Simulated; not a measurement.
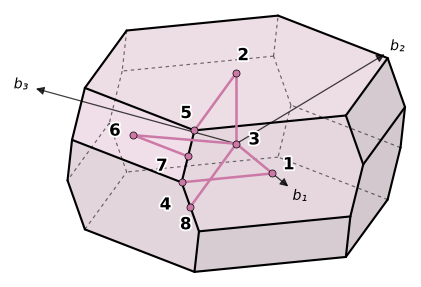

Crystal: Zn2SeS, the end point of a relaxation with DFT PBE, scalar-relativistic, plane waves, PAW. The first Brillouin zone of a rhombohedral lattice (hR; extended symbol hR1) is drawn with its special points numbered. Geometry calculated from the standardised cell; symmetry tolerance 0.002 Å.

a = 3.951 Å, b = 3.951 Å, c = 19.375 Å, α = 90.00°, β = 90.00°, γ = 120.00°.

Labels and path follow the convention of Hinuma et al. (2017), as computed by seekpath; the arrows show the directions of the reciprocal primitive vectors b₁, b₂, b₃, in which coordinates are given.

Q: Which special point is each number?

A:
```
no.  label           coordinates
  1      L           (1/2, 0, 0)
  2      T       (1/2, 1/2, 1/2)
  3      Γ             (0, 0, 0)
  4     H₀  (1/2, −0.187, 0.187)
  5     H₂   (0.813, 0.187, 1/2)
  6      F         (1/2, 0, 1/2)
  7     S₂     (0.656, 0, 0.344)
  8     S₀    (0.344, −0.344, 0)
```

A run of the PBE cell relaxation behind this (4 atoms in its input) took 72 s of wall time on 2 threads of Intel Xeon 6975P-C (Granite Rapids), with a peak memory of 0.8 GiB. The host was shared with other jobs. The program was a development build.
